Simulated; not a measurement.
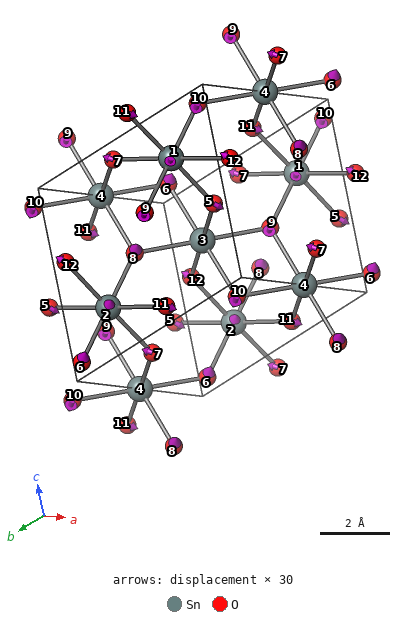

This is a relaxation of crystalline SnO₂ (set up in Imma) (coarse preliminary run). The starting structure is drawn; purple arrows show the displacements (the part carried along by the change of the cell is left out), 30 times their true length.

The picture is a ball-and-stick view of the cell of the calculation, seen from a free direction.

Theory: DFT r2SCAN, scalar-relativistic, plane waves, PAW.

The input:
```yaml
crystal:
  lattice:
    - [-3.248897, 3.41447, 3.414021]
    - [3.248897, -3.41447, 3.414021]
    - [3.248897, 3.41447, -3.414021]
  atoms:
    - { symbol: Sn, position: [0.996401, 0.246401, 0.75] }
    - { symbol: Sn, position: [0.003599, 0.753599, 0.25] }
    - { symbol: Sn, position: [0.5, 0.5, 0.5] }
    - { symbol: Sn, position: [0.5, 0.0, 0.0] }
    - { symbol: O, position: [0.193504, 0.196226, 0.502722] }
    - { symbol: O, position: [0.697565, 0.75406, 0.943505] }
    - { symbol: O, position: [0.193504, 0.690782, 0.997278] }
    - { symbol: O, position: [0.310555, 0.75406, 0.556495] }
    - { symbol: O, position: [0.689445, 0.24594, 0.443505] }
    - { symbol: O, position: [0.302435, 0.24594, 0.056495] }
    - { symbol: O, position: [0.806496, 0.309218, 0.002722] }
    - { symbol: O, position: [0.806496, 0.803774, 0.497278] }
basis:
  ecutwfc: 500
kpoints:
  mp_grid: { grid: [4, 4, 4] }
hamiltonian:
  xc: r2scan
scf:
  occupations: { method: gaussian, width: 0.1 }
output:
  forces: true
  stress: true
  eigenvalues: true
relax:
  adjacent_minimum: "off"
  f_tol: 0.05
  max_steps: 80
  cell: { stress_tol: 0.5 }
```

Launched with:
```bash
dft run input.yaml --threads 2 --pin off --max-ram 5120MiB --backend cpu --events-out ev --progress --plain --runs-dir out
```

Q: What happened in the run?

A: The energy falls by 0.181 eV per cell of the calculation in 2 accepted moves (3 points after the start). Largest force component: 0.072 eV/Å at the start, 0.045 eV/Å at the end. Pressure: −8.43 GPa at the start and 0.05 GPa at the end. The SCF was repeated once at an unchanged geometry on a basis and grid sized afresh for the cell, which shifted the energy by 3.4 meV per cell of the calculation at most. The largest moves relative to the cell, 0.019 Å, are those of O6, O8, O9 and O10. O6 goes along [−1 −1 0]. By element the largest moves are O 0.019 Å, Sn 0.015 Å. The drawn cell changes as follows: a = b = c 5.820 → 5.736 Å (−1.4 %); the volume changes by −4.3 %. Some distances before and after: Sn1–O10 2.093 → 2.061 Å, Sn1–O5 2.096 → 2.066 Å, Sn3–O10 2.094 → 2.065 Å. The space group, which depends on the tolerance, stays Imma (No. 74). Cost: 23 s on 2 threads of Intel(R) Xeon(R) 6975P-C (Granite Rapids), on a shared host, peak memory 0.97 GiB.
